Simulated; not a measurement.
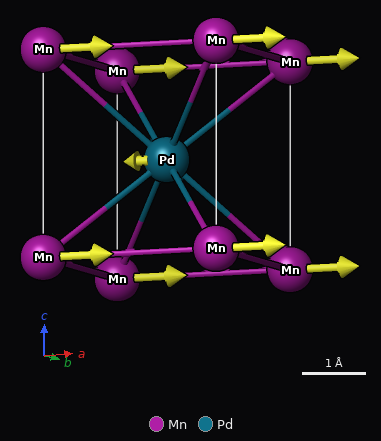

The lowest optical mode of a crystal of MnPd, space group P4/mmm (No. 123), at the zone centre. Displacements are drawn as yellow arrows; their common scale and sign are arbitrary. The picture is a ball-and-stick view of the cell of the calculation, seen from a free direction.

Level of theory: DFT PBE, scalar-relativistic, plane waves, PAW.

Input file:
```yaml
crystal:
  lattice:
    - [3.0092781067, 0.0, 0.0]
    - [0.0, 3.0092781067, 0.0]
    - [0.0, 0.0, 3.3549884685]
  atoms:
    - { symbol: Mn, position: [0.0, 0.0, 0.0], spin: 4.35 }
    - { symbol: Pd, position: [0.5, 0.5, 0.5], spin: 0.4 }
basis:
  ecutwfc: 420
kpoints:
  mp_grid: { grid: [20, 20, 16] }
hamiltonian:
  xc: pbe
scf:
  occupations: { method: gaussian, width: 0.2 }
output:
  eigenvalues: true
  populations: true
magnetization:
  spin_polarized: true
phonons:
  method: dfpt
  eigenvectors: true
```

Run as
```bash
dft run input.yaml --threads 1 --pin off --max-ram 2560MiB --backend cpu --events-out ev --progress --plain --runs-dir out
```

The frequencies depend somewhat on the k-mesh and the smearing.

**Is this crystal at a minimum with respect to the drawn distortion?**

Yes: this softest mode has a real frequency, and so have all others here. That speaks for this wave vector alone: the rest of the zone isn't judged here. This is the E_u mode (doubly degenerate; one member of the set is drawn) at 184 cm⁻¹, the lowest optical level, infrared-active by symmetry. The Mn sublattice moves against the Pd sublattice, along a; the kinetic energy is shared as Mn 66 %, Pd 34 %. In this calculation the crystal has no gap, so free carriers would screen its infrared response.

The PBE phonon run behind this took 17 min of wall time on one thread of Arm Neoverse V2, with a peak memory of 2.3 GiB. The host was shared, so the time is rough. The program was a development build.
